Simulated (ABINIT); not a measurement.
## Run report: Ti, geometry relaxation

System: Ti (P6/mmm, 3 atoms in the cell).
Method: Kohn-Sham DFT of a periodic cell, PBE with D3, JTH PAW PBE v2.0, no spin polarisation (ABINIT 10.8.3).

The structure derives from a Materials Project entry.

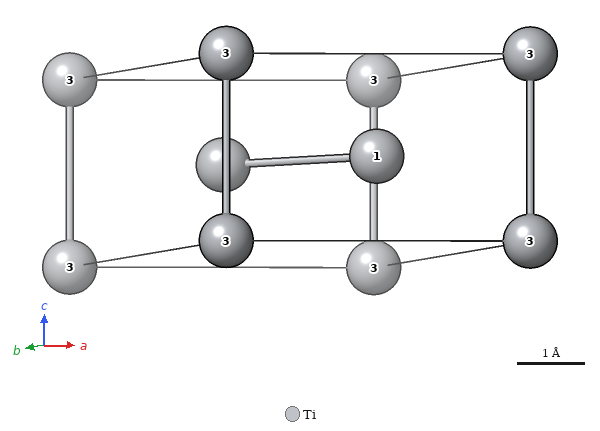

Figure 1. The input geometry (ball-and-stick view of the cell of the calculation, seen at an oblique angle; atoms are numbered from 1 in the order of the input).

## The input
```python
import json, os
import numpy as np
from ase.optimize import BFGS
from ase.filters import FrechetCellFilter
from ase.units import GPa
from ase.calculators.mixing import SumCalculator
from dftd3.ase import DFTD3
from ase.calculators.abinit import Abinit, AbinitProfile
from ase import Atoms

atoms = Atoms(['Ti', 'Ti', 'Ti'],
              cell=[[4.5673748306, 0.0, 0.0], [-2.2836874153, 3.9554626319, 0.0], [0.0, 0.0, 2.82624427]],
              scaled_positions=[[0.6666666667, 0.3333333333, 0.5], [0.3333333333, 0.6666666667, 0.5], [0.0, 0.0, 0.0]],
              pbc=True)

profile = AbinitProfile(command='abinit', pp_paths=[os.path.abspath('pseudos')])
params = dict(
    pps='pawxml', xc='PBE',
    chksymtnons=0,
    tolsym=1e-05,
    ecut=408.1708,
    pawecutdg=816.3416,
    pawxcdev=0,
    pawovlp=-1,
    kptopt=1,
    ngkpt=[7, 7, 9],
    nshiftk=1,
    shiftk=[0.0, 0.0, 0.0],
    ixc=11,
    nband=22,
    occopt=3,
    tsmear=0.05,
    nstep=100,
    tolvrs=1e-09,
    prtwf=0,
    prtden=0,
    ecutsm=0.5,
)

atoms.calc = SumCalculator([Abinit(profile=profile, directory='run', **params), DFTD3(method='pbe', damping='d3zero')])
opt = BFGS(FrechetCellFilter(atoms), trajectory='opt.traj')
converged = opt.run(fmax=0.02, steps=30)
print('converged', converged)
print('cell (A)', np.round(atoms.cell[:], 5).tolist())
energy = atoms.get_potential_energy()
forces = atoms.get_forces()
stress = atoms.get_stress()
print(f'energy {energy:.6f} eV')
print('forces (eV/A)')
print(np.round(forces, 5))
print('stress (GPa, Voigt, tension positive)', np.round(stress / GPa, 4))
json.dump(dict(energy=energy, forces=forces.tolist(), stress=stress.tolist(), cell=atoms.cell.tolist(), frac=atoms.get_scaled_positions(wrap=False).tolist()), open('results.json', 'w'))
```

## File abinit.in
```
chksymtnons 0
ecut 408.1708 eV
ecutsm 0.5
ixc 11
kptopt 1
natom 3
nband 22
ngkpt
7 7 9
nshiftk 1
nsppol 1
nstep 100
occopt 3
pawecutdg 816.3416 eV
pawovlp -1
pawxcdev 0
prtden 0
prtwf 0
shiftk
0.0 0.0 0.0
tolsym 1e-05
tolvrs 1e-09
tsmear 0.05 eV
#Definition of the unit cell
acell
1.00000000000000 1.00000000000000 1.00000000000000 Angstrom
rprim
4.50675625760122 0.00000000001531 0.00000000000000
-2.25337812878735 3.90296540762679 -0.00000000000000
0.00000000000000 -0.00000000000000 2.79555390727761
chkprim 0 # Allow non-primitive cells
#Definition of the atom types
ntypat 1
znucl 22
#Enumerate different atomic species
typat
 1 1 1
pseudos "./pseudos/Ti.GGA_PBE-JTH.xml"
#Definition of the atoms
xcart
4.25826752182800 2.45851189944463 2.64141562738401
-0.00000000041890 4.91702379961442 2.64141562738401
0.00000000000000 0.00000000000000 0.00000000000000
chkexit 1 # abinit.exit file in the running directory terminates after the current SCF
```

Run on 1 thread of Arm Neoverse V1, 24 GiB of memory available, shared host.

Command:
```bash
python run.py
```

## What the program printed
```
Step          Energy          fmax
BFGS:    0    -4789.237171        0.465282
BFGS:    1    -4789.245141        0.391539
BFGS:    2    -4789.263531        0.036920
BFGS:    3    -4789.263307        0.022666
BFGS:    4    -4789.263439        0.016570
converged True
cell (A) [[4.50676, 0.0, 0.0], [-2.25338, 3.90297, -0.0], [0.0, -0.0, 2.79555]]
energy -4789.263439 eV
forces (eV/A)
[[ 0. -0. -0.]
 [-0.  0. -0.]
 [ 0.  0.  0.]]
stress (GPa, Voigt, tension positive) [ 0.1128  0.1128 -0.162  -0.     -0.     -0.    ]
```

## Trajectory as extended XYZ (Å, eV, eV/Å), 5 frames, from step=0 to step=4
```
3
Lattice="4.5674 0.0000 0.0000 -2.2837 3.9555 0.0000 0.0000 0.0000 2.8262" Properties=species:S:1:pos:R:3:forces:R:3 step=0 energy=-4789.23717
Ti    2.2837    1.3185    1.4131    0.0000   0.0000   0.0000
Ti    0.0000    2.6370    1.4131    0.0000   0.0000   0.0000
Ti    0.0000    0.0000    0.0000    0.0000   0.0000   0.0000
3
Lattice="4.5573 0.0000 0.0000 -2.2786 3.9467 0.0000 0.0000 0.0000 2.8209" Properties=species:S:1:pos:R:3:forces:R:3 step=1 energy=-4789.24514
Ti    2.2786    1.3156    1.4104    0.0000   0.0000   0.0000
Ti    0.0000    2.6311    1.4104    0.0000   0.0000   0.0000
Ti    0.0000    0.0000    0.0000    0.0000   0.0000   0.0000
3
Lattice="4.5054 0.0000 0.0000 -2.2527 3.9018 0.0000 0.0000 0.0000 2.7937" Properties=species:S:1:pos:R:3:forces:R:3 step=2 energy=-4789.26353
Ti    2.2527    1.3006    1.3969    0.0000   0.0000   0.0000
Ti    0.0000    2.6012    1.3969    0.0000   0.0000   0.0000
Ti    0.0000    0.0000    0.0000    0.0000   0.0000   0.0000
3
Lattice="4.5068 0.0000 0.0000 -2.2534 3.9030 0.0000 0.0000 0.0000 2.7949" Properties=species:S:1:pos:R:3:forces:R:3 step=3 energy=-4789.26331
Ti    2.2534    1.3010    1.3974    0.0000   0.0000   0.0000
Ti    0.0000    2.6020    1.3974    0.0000   0.0000   0.0000
Ti    0.0000    0.0000    0.0000    0.0000   0.0000   0.0000
3
Lattice="4.5068 0.0000 0.0000 -2.2534 3.9030 0.0000 0.0000 0.0000 2.7956" Properties=species:S:1:pos:R:3:forces:R:3 step=4 energy=-4789.26344
Ti    2.2534    1.3010    1.3978    0.0000   0.0000   0.0000
Ti    0.0000    2.6020    1.3978    0.0000   0.0000   0.0000
Ti    0.0000    0.0000    0.0000    0.0000   0.0000   0.0000
```

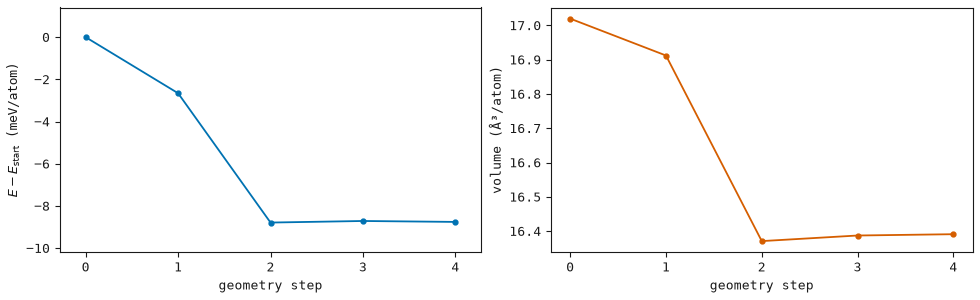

Figure 2. Progress of the relaxation, step by step (steps are counted from 0).

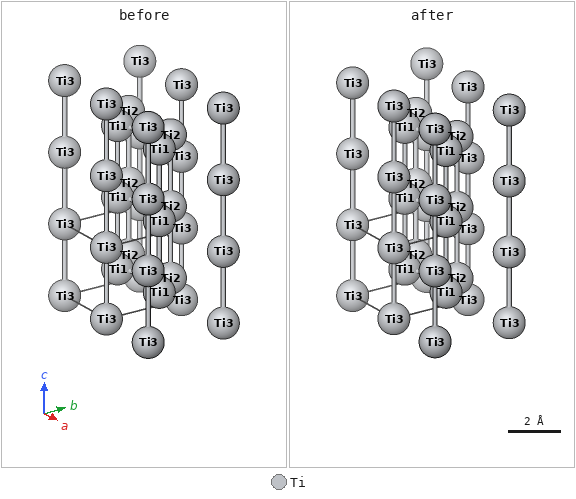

Figure 3. Before (left) and after (right) the relaxation, at one scale (ball-and-stick view of the cell of the calculation, repeated 2 × 1 × 3, seen slightly off an axis). The atoms keep their places relative to the cell (all moves are under 0.005 Å). The volume changes by −3.7 %, with a = b 4.567 → 4.507 Å (−1.3 %), c 2.826 → 2.796 Å (−1.1 %). Among the contacts that change: Ti1–Ti2 2.637 → 2.602 Å, Ti1–Ti1 2.826 → 2.796 Å. The space group stays P6/mmm (No. 191). After 4 geometry steps the energy has fallen by 8.8 meV per atom. All forces vanish by symmetry, so only the cell relaxes. (Atoms are counted from 1 in the order of the input.)

## Key numbers

| quantity | value |
| --- | --- |
| outcome | converged |
| space group (tolerance 0.01 Å) | P6/mmm (191) |
| electrons treated | 36 |
| free energy | −4789.2635 eV |
| dispersion energy | −1.4323 eV |
| Fermi energy | 8.191 eV |
| gap on the k-point mesh | none (metallic) |
| pressure | −0.02 GPa |
| final volume | 49.17 Å³ |
| largest force (length of the vector) at the end | under 0.001 eV/Å |
| final cell | a = 4.507 Å, b = 4.507 Å, c = 2.796 Å, α = 90.00°, β = 90.00°, γ = 120.00° |
| wall time | 3.2 min |
| peak memory | 0.12 GiB |
